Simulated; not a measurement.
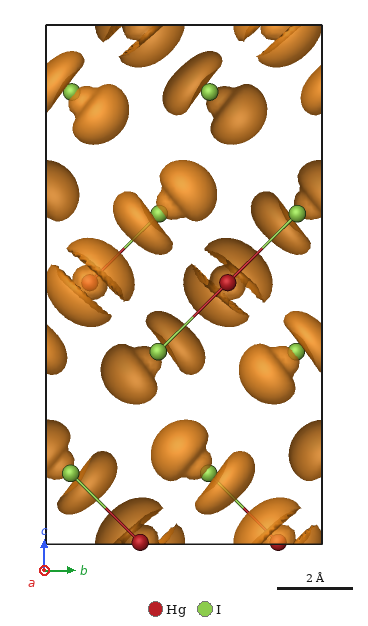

The picture shows: HgI2. Density of the Kohn–Sham states from +1.9 to +2.5 eV about the valence-band maximum (the bottom of the conduction band), scaled to one electron a cell: orange surface at 0.01 1/Å³, in the conventional cell seen along the a axis.

Space group Cmc2_1. Spin-orbit coupling, left out here, splits and shifts the levels of such heavy elements, by tenths of an eV up to several eV.

The calculation used DFT LDA, scalar-relativistic, plane waves, PAW.

The plotted fields are those of the smooth pseudo-waves, so they aren't physical inside the PAW spheres.

```
CELL_PARAMETERS angstrom
4.73360 0.00000 0.00000
0.00000 -7.40830 0.00000
0.00000 0.00000 -13.94300
ATOMIC_POSITIONS crystal
Hg 0.00000 0.34140 0.00390
Hg 0.50000 0.84140 0.00390
Hg 0.00000 0.65860 0.50390
Hg 0.50000 0.15860 0.50390
I 0.00000 0.08940 0.13680
I 0.50000 0.58940 0.13680
I 0.00000 0.91060 0.63680
I 0.50000 0.41060 0.63680
I 0.00000 0.59310 0.87110
I 0.50000 0.09310 0.87110
I 0.00000 0.40690 0.37110
I 0.50000 0.90690 0.37110
```

Which atoms and orbitals make up these states?

Answer. Projected on a minimal set of atomic orbitals (Löwdin), they are I 5p (55 %) and Hg 6s (40 %). In space (atomic cells sized by Bader volumes) the density divides as I about 70 % and Hg about 30 %. It nearly vanishes midway along the shortest Hg–I contact.

Timing: two timed runs behind this (inputs of 6 atoms) took 83 s of wall time each, on 2 threads of Arm Neoverse N1. Launch command: `dft run input.yaml --threads 2 --pin off --max-ram 4096MiB --backend cpu --events-out ev --progress --plain --runs-dir out`. The hosts were shared, so the times are rough. The program was a development build.
